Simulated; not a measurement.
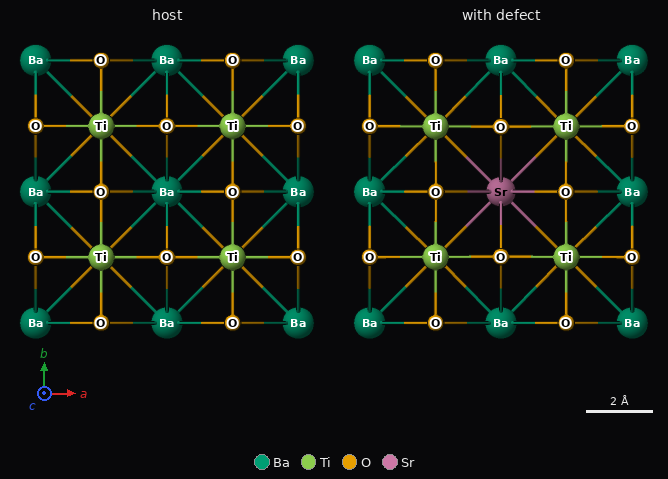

Left: perfect BaTiO3. Right: the same region with one point defect, after relaxing the atoms in a supercell of 40 sites. A ball-and-stick model of the atoms within 6.0 Å of one point, in a slice 5.0 Å thick across the line of sight, seen along the c axis.

The calculation used DFT, PBE, plane-wave PAW, default files, scalar-relativistic. Settings: plane-wave cutoff 420 eV; k-point mesh 3 × 3 × 3; occupations fermi dirac; smearing width 0.01 eV; no spin polarisation. The axes drawn are those of the host's conventional cell.

Q: Which defect is it?

A: A barium atom is replaced by strontium.

The charge state of the cell is 0.

Q: How does the lattice respond?

A: In the host the Ba atom has 12 O at 2.83 Å; the Sr atom ends with 12 O at 2.80 Å. Of the host's atoms, an oxygen atom moves furthest from its site, by 0.03 Å. Relaxing the atoms from the host's sites lowers the energy by 0.05 eV.

Limits of the set-up: the periodic images lie only 8.0 Å apart, so the values are limited by the cell's size.

Cost: the run behind this (40 atoms in its input) needed 2.2 min on one thread of Arm Neoverse V1, with a peak memory of 1.1 GiB. Launch command: `dft run input.yaml --threads 1 --pin off --max-ram 3072MiB --backend cpu --events-out ev --progress --plain --runs-dir out`. The machine was shared, and the program was a development build.
